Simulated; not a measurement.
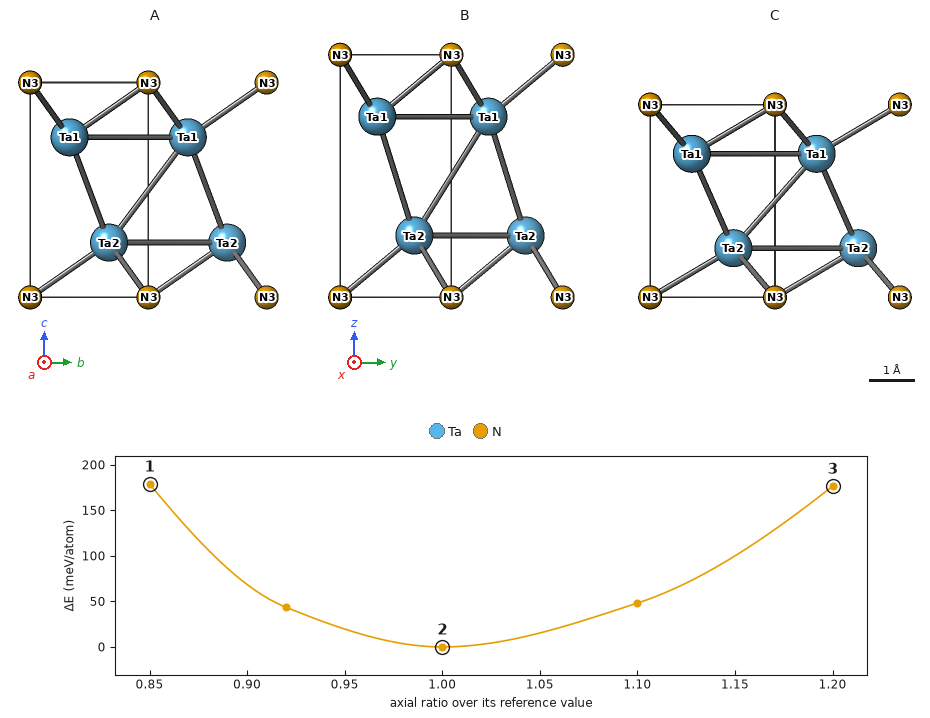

Energy scan for crystalline Ta$_{2}$N (P-3m1), in which the ratio of the cell's length along z to its lengths across, counted as 1 for the reference, is changed at fixed volume (a c/a path), with the atoms kept at their fractional coordinates. x, y and z are the Cartesian axes of the input. The frames are shuffled; the numbered points of the plot belong to them. A ball-and-stick model of the cell of the calculation, repeated 2 × 2 × 1 with one cell outlined, seen along the a axis.

The calculation used DFT PBE, scalar-relativistic, plane waves, PAW. (plane-wave cutoff 420 eV; k-point mesh 18 × 18 × 12; occupations gaussian; smearing width 0.15 eV; no spin polarisation). Energies (free energies at the smearing named) are counted from the relaxed crystal.

### Match the frames to the points.

Point 1 is frame C (the relative ratio 0.85, 179.0 meV/atom); 2 is frame A (the relative ratio 1.00, 0.0 meV/atom); 3 is frame B (the relative ratio 1.20, 176.5 meV/atom). The lowest computed point lies at the relative ratio 1.00 (0.0 meV/atom). The end points stand at 179.0 meV/atom (0.85) and 176.5 meV/atom (1.20). The distortion keeps the space group P-3m1. At the relative ratio 1.20 the cell of the drawing goes a 3.101 → 2.918 Å, b 3.101 → 2.918 Å, c 4.882 → 5.513 Å.

Time and hardware: 5 of the runs behind this (PBE single point; inputs of 3 atoms) needed 18 to 27 s of wall time each (median 20 s), on one thread of Intel Xeon Platinum 8259CL (Skylake/Cascade Lake). Launch command: `dft run input.yaml --threads 1 --pin off --max-ram 2560MiB --backend cpu --events-out ev --progress --plain --runs-dir out`. The hosts were shared with other jobs. The program was a development build.
